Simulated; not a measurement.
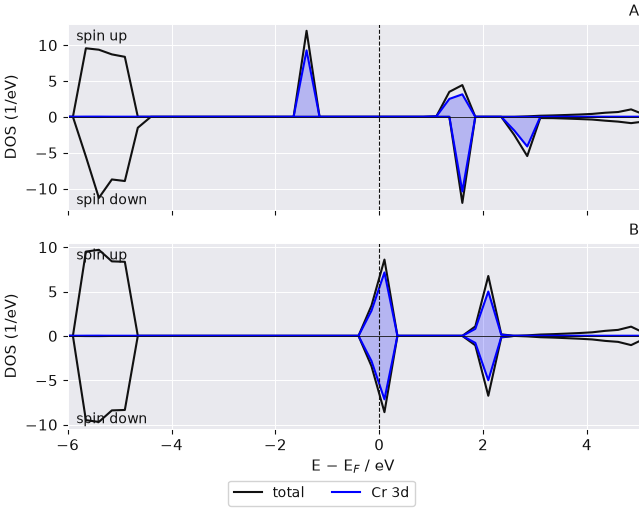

Spin-resolved densities of states of K₂NaCrF₆, space group Fm-3m, 10 atoms in the cell, a database entry, rescaled, in two magnetic states on the same cell (spin down negative; each from its own Fermi level; a run without spin polarisation is drawn as two equal halves). Method: DFT with PBE, PAW plane waves, spin-polarised, 5×5×5 k mesh, 420 eV cutoff, Fermi-Dirac smearing of 0.1 eV.

Q: Which panel is which state: non-magnetic and ferromagnetic?

A: A is ferromagnetic (net moment 3.0 μB, local moments 3.1 μB in all, gap 2.51 eV); B is non-magnetic (metal). Unequal spin channels mark a net moment; equal ones mean that moments cancel or are absent.

Q: Which of these states is lowest in energy?

A: The ferromagnetic one; the non-magnetic state lies 188 meV an atom higher. Other orders weren't compared here.

The atoms aren't at rest in this cell (largest force 0.5 eV/Å), so the relaxed material can differ.

Run times: of two timed runs behind this (inputs of 10 atoms), the shorter took 25 s of wall time and the longer 41 s, on 2 threads of Arm Neoverse V2. The hosts were shared, so the times are rough. The program was a development build.
